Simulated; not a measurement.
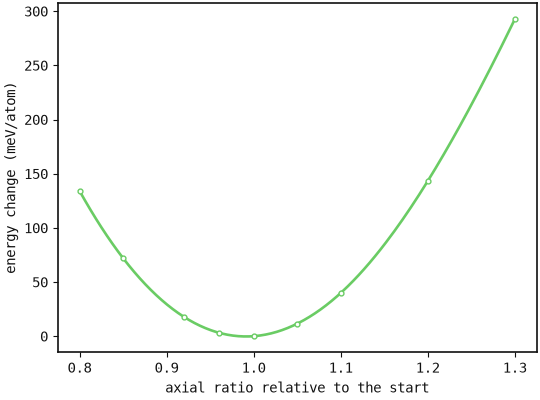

Energy change against relative axial ratio for ZrS₂, space group P-3m1 (No. 164).

The energy change is 134 meV/atom at relative axial ratio 0.80 and 293 meV/atom at 1.30; the lowest computed point is at relative axial ratio 1.00 (0 meV/atom).

Method: deformation of a crystal at fixed volume, lengths along the axis scaled against those across it, fractional coordinates fixed, by plane-wave density functional theory with PAW datasets, free energies less that of the undisturbed cell; scalar-relativistic. Level: PBE with D3(BJ), no spin polarisation.

```
       setting                              value
   wave cutoff                             420 eV
        k mesh                            12×12×6
   occupations                           Gaussian
smearing width                            0.05 eV
       k shift             (0, 0, 0) (mesh steps)
         start                           as given
          path                              axial
axis direction  (0, 0, 1) (Cartesian unit vector)
```

The given structure:
```yaml
crystal:
  lattice:
    - [3.63000, 0.00000, 0.00000]
    - [-1.81500, 3.14367, 0.00000]
    - [0.00000, 0.00000, 5.85000]
  atoms:
    - { symbol: Zr, position: [0.00000, 0.00000, 0.00000] }
    - { symbol: S, position: [0.33333, 0.66667, 0.24920] }
    - { symbol: S, position: [0.66667, 0.33333, 0.75080] }
```

Note: gap closes along the scan on a mesh chosen for the insulator; reference crystal is not relaxed; the atomic fractions, and in a volume scan the shape, are frozen while scaling, which makes layered, chain and framework solids too stiff.

Cost: 9 of the runs behind this (PBE+D3(BJ) single point; inputs of 3 atoms) took 11 to 22 s of wall time each (median 15 s), on one thread of Intel Xeon at 2.5 GHz (Skylake/Cascade Lake). Launch command: `dft run input.yaml --threads 1 --pin off --max-ram 2560MiB --backend cpu --events-out ev --progress --plain --runs-dir out`. The hosts were shared, so the times are rough. The program was a development build.
